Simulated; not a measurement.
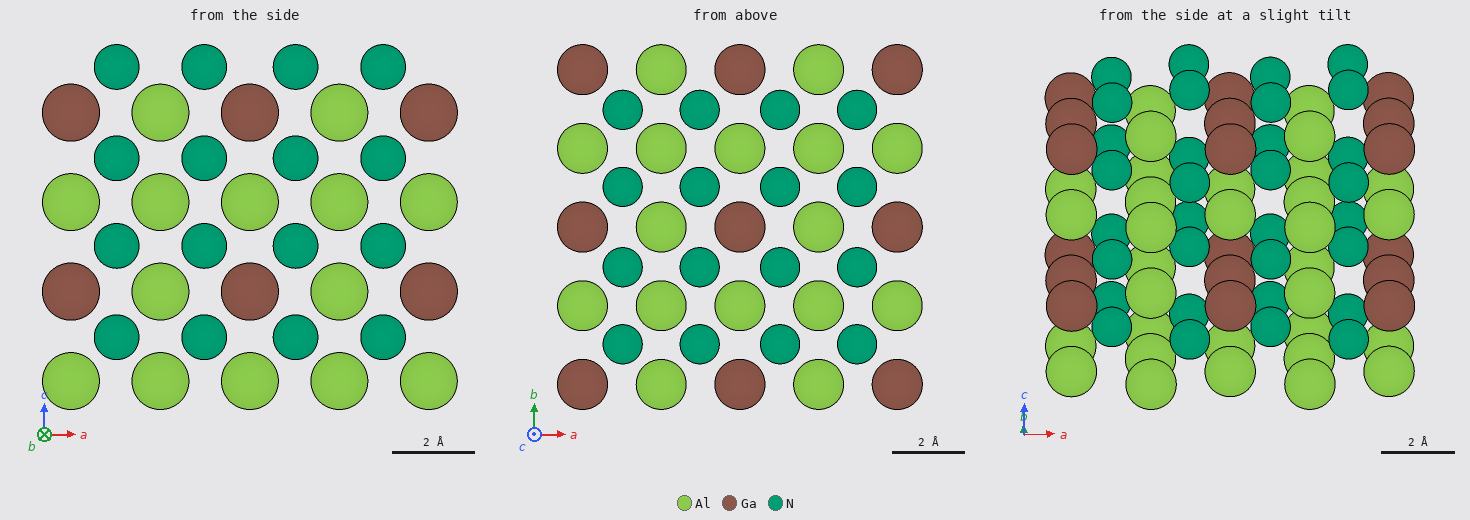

A spheres-only picture of a periodic slab, seen from the side, from above and from the side at a slight tilt. The surface normal points up in side views; the vacuum is left out. 2×2 cells are drawn in the plane, with atoms at the edges repeated.

The cell holds 6 Al, 2 Ga, 8 N.

How is each face terminated?

The top face ends in N, the bottom face in Al. The faces differ, so the slab can carry a dipole.

Read the thickness off the scale bar.

About 8 Å from the lowest to the highest atom.

State the number of planes and their content from above.

Eight planes: N / AlGa / N / Al / N / AlGa / N / Al.

Starting structure: a structure listed in the Materials Project. The crystal was then opened or pressed together across a cut. It was the input of a calculation with the program.

At this level of theory the run's own cell isn't at rest (forces up to 1.9 eV/Å), so its distances can differ from those at equilibrium, the more so the softer the solid.

Run time: the PBEsol single point behind this (16 atoms in its input) took 23 s of wall time on 2 threads of Intel Xeon Platinum 8259CL (Skylake/Cascade Lake), with a peak memory of 0.64 GiB. The host was shared with other jobs. The program was a development build.
